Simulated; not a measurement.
## BN: 9 runs along one coordinate

System: BN (R3m, 2 atoms in the cell).
Method: DFT PBEsol, scalar-relativistic, plane waves, PAW, no spin polarisation.

The 9 runs differ only in the geometry, by a shift of atoms along one path in a fixed cell. The shift s is measured from run 5: B1 moves along the Cartesian direction (0.00, 0.00, 1.00), and N2 with it in fixed proportion. The structure derives from a Materials Project entry.

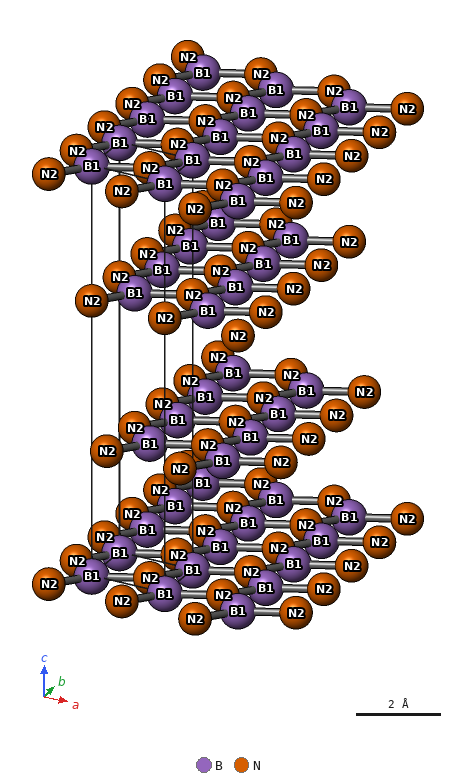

Figure 1. The structure of run 5 (ball-and-stick view of the cell 3 times as large as that of the calculation, set on its symmetry axes, repeated 2 × 4 × 1, seen at an oblique angle; bonded neighbours outside the cell are drawn too; atoms are numbered from 1 in the order of the input).

### Input of run 5
```yaml
crystal:
  lattice:
    - [1.2511217832, 0.7223354983, 3.3729344033]
    - [-1.2511217832, 0.7223354983, 3.3729344033]
    - [0.0, -1.4446709967, 3.3729344033]
  atoms:
    - { symbol: B, position: [1.0026359775, 1.0026359775, 1.0026359775] }
    - { symbol: "N", position: [0.3304737123, 0.3304737123, 0.3304737123] }
basis:
  ecutwfc: 420
kpoints:
  mp_grid: { grid: [12, 12, 12] }
hamiltonian:
  xc: pbesol
scf:
  occupations: { method: gaussian, width: 0.05 }
output:
  forces: true
  stress: true
  eigenvalues: true
```

Command:
```bash
dft run input.yaml --threads 2 --pin off --max-ram 5120MiB --backend cpu --events-out ev --progress --plain --runs-dir out
```

Lattice vectors (Å) and fractional positions of run 5:
```
   1.251122    0.722335    3.372934
  -1.251122    0.722335    3.372934
   0.000000   -1.444671    3.372934
B   1.002636  1.002636  1.002636
N   0.330474  0.330474  0.330474
```

Run 2 differs from it as follows:
```diff
-    - { symbol: B, position: [1.0026359775, 1.0026359775, 1.0026359775] }
-    - { symbol: "N", position: [0.3304737123, 0.3304737123, 0.3304737123] }
+    - { symbol: B, position: [0.9907768675, 0.9907768675, 0.9907768675] }
+    - { symbol: "N", position: [0.3396260632, 0.3396260632, 0.3396260632] }
```

### Results, with one run withheld

```csv
run,shift s of B1 (Å),"free energy per atom, from the lowest run given (meV)",pressure (GPa),gap on the mesh (eV),force along the path (eV/Å)
1,−0.1500,134.86,−2.30,3.70,4.832
2,−0.1200,?,?,?,?
3,−0.0900,26.77,−0.03,3.98,2.386
4,−0.0600,0.00,0.55,4.10,1.186
5,0.0000,0.13,0.48,4.25,−1.192
6,0.0300,26.92,−0.16,4.29,−2.381
7,0.0600,71.59,−1.19,4.30,−3.577
8,0.0750,100.67,−1.85,4.28,−4.178
9,0.0900,134.26,−2.59,4.26,−4.781
```

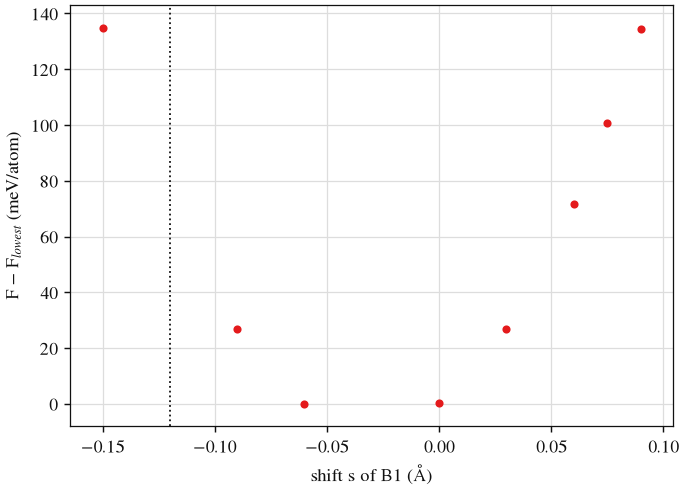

Figure 2. Free energy per atom of the runs given; the dotted line marks run 2.

What should run 2 give?

A cubic polynomial in the coordinate, fitted to the 8 runs given, misses them by at most 0.09 meV per atom. With x = s + 0.0056, it reads F = −2.9991 + 487.49 x + 9941.1 x² − 313.86 x³ (meV per atom). At run 2 it gives 71.80 meV per atom, and the run itself gives 71.64. The slope of the fit gives a force −dF/ds of 3.599 eV/Å along the path (summed over the atoms that move), and the printed forces give 3.600 eV/Å. The fit has its minimum at s = −0.0301 Å. The gap on the mesh lies between 3.70 eV (run 1) and 4.30 eV (run 7); run 2 has 3.85 eV. These are gaps of this functional on this mesh, which can miss the band edges; they aren't the measured gap.

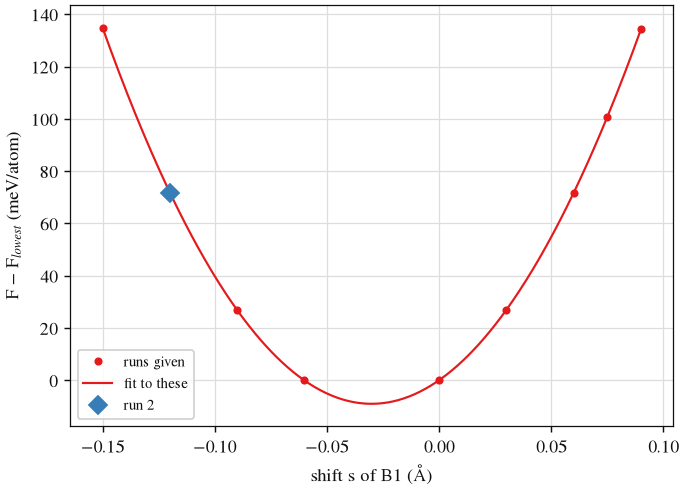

Figure 3. The fit and the withheld run.

### Output, shortened to warnings, some set-up lines, iterations and results (run 2)
```
Basis set: ecut = 420 eV, 359 PW (Γ), FFT grids on a1−a3, a2−a3, a3, exchange–correlation on 36×36×50 points (8 copies of the dense FFT grid, shifted against one another)
Symmetry: 6 space group operations
k-points: 189 of 1728 (time reversal used)
Initial density: superposition of atomic densities (neutral atoms: chi_scale 0, normalization atom), corrected by the library's trained network
[...]
SCF iter   1: F=—  HF=-533.619450 eV  |F-HF|=—  |Δ(HF+E_count)|=         —  Δρ=7.89e-3  dr2=9.27e-3  ethr=1.77e-3  ⟨swp⟩=4.2  Hψ=9911  notcnv=0
SCF iter   2: F=—  HF=-533.617871 eV  |F-HF|=—  |Δ(HF+E_count)|=   1.58e-3  Δρ=2.87e-3  dr2=1.13e-3  ethr=1.16e-4  ⟨swp⟩=2.9  Hψ=4291  notcnv=0
SCF iter   3: F=—  HF=-533.617669 eV  |F-HF|=—  |Δ(HF+E_count)|=   2.02e-4  Δρ=1.06e-3  dr2=1.18e-4  ethr=1.41e-5  ⟨swp⟩=2.7  Hψ=2343  notcnv=0
SCF iter   4: F=—  HF=-533.617723 eV  |F-HF|=—  |Δ(HF+E_count)|=   5.39e-5  Δρ=1.93e-4  dr2=3.52e-6  ethr=1.47e-6  ⟨swp⟩=2.0  Hψ=1969  notcnv=0
SCF iter   5: F=—  HF=-533.617720 eV  |F-HF|=—  |Δ(HF+E_count)|=   3.41e-6  Δρ=3.10e-5  dr2=5.59e-8  ethr=4.40e-8  ⟨swp⟩=2.8  Hψ=2310  notcnv=0
SCF iter   6: F=-533.617720 eV  HF=-533.617720 eV  |F-HF|=1.57e-9  |Δ(HF+E_count)|=   1.75e-7  Δρ=3.21e-6  dr2=1.13e-9  ethr=6.98e-10  ⟨swp⟩=2.4  Hψ=5607  notcnv=0
SCF 1 converged in 6 iterations: F = -533.617720 eV  dr2 = 1.13e-9
SCF converged after 6 iterations
Free energy (F): -533.617720 eV
Harris-Foulkes:  -533.617720 eV  (|F-HF|=1.57e-9)
Internal energy: -533.617720 eV  (E = F + TS)
E sigma→0 (E₀):  -533.617720 eV
Fermi energy:    6.395680 eV
--- Per-component energies (eV) ---
  E_band       = -20.089289
  E_kinetic    = 182.191046
  E_local      = -349.343603  (includes V_loc(G=0)·N_el)
  E_nonlocal   = 57.964707
  E_hartree    = 112.744350
  E_xc         = -91.109151
  E_vxc        = -113.530762  (∫ρ·V_xc dr)
  E_paw        = -198.823981  (= ΣΔE_a)
  E_vpaw       = -22.859466  (= ΣTr[D̂ρ^β])
  E_aug_tail   = 0.000097  (compensation charges beyond the density's cutoff)
  E_ewald      = -247.283995
  E_core_change = 0.042810  (= ΣΔE_core)
  E_smearing   = -0.000000  (= −TS)
  E_closure    = -0.000000  (closes the sum)
  Σ components = -533.617720   (vs F -533.617720, Δ=0.00e0)
--- Forces (eV/Å), atoms counted from 1 ---
  atom   1  B      0.00000000    -0.00000000     2.03181068
  atom   2  N      0.00000000     0.00000000    -2.03174876
  max |Σ_I F_I| component: 6.19e-5 eV/Å
--- Stress (GPa, compression-positive) ---
       -0.232526      -0.000000      -0.000000
        0.000000      -0.232526       0.000000
        0.000000       0.000000      -2.502023
  P = ⅓ Tr σ = -0.9890 GPa (-9.890 kbar)
```

Run times: 9 timed runs behind this (PBEsol single point; inputs of 2 atoms) took 0.66 to 0.68 s of wall time each (median 0.67 s), on 2 threads of AMD EPYC 9R45 (Zen 5). The hosts were shared, so the times are rough. The program was a development build.
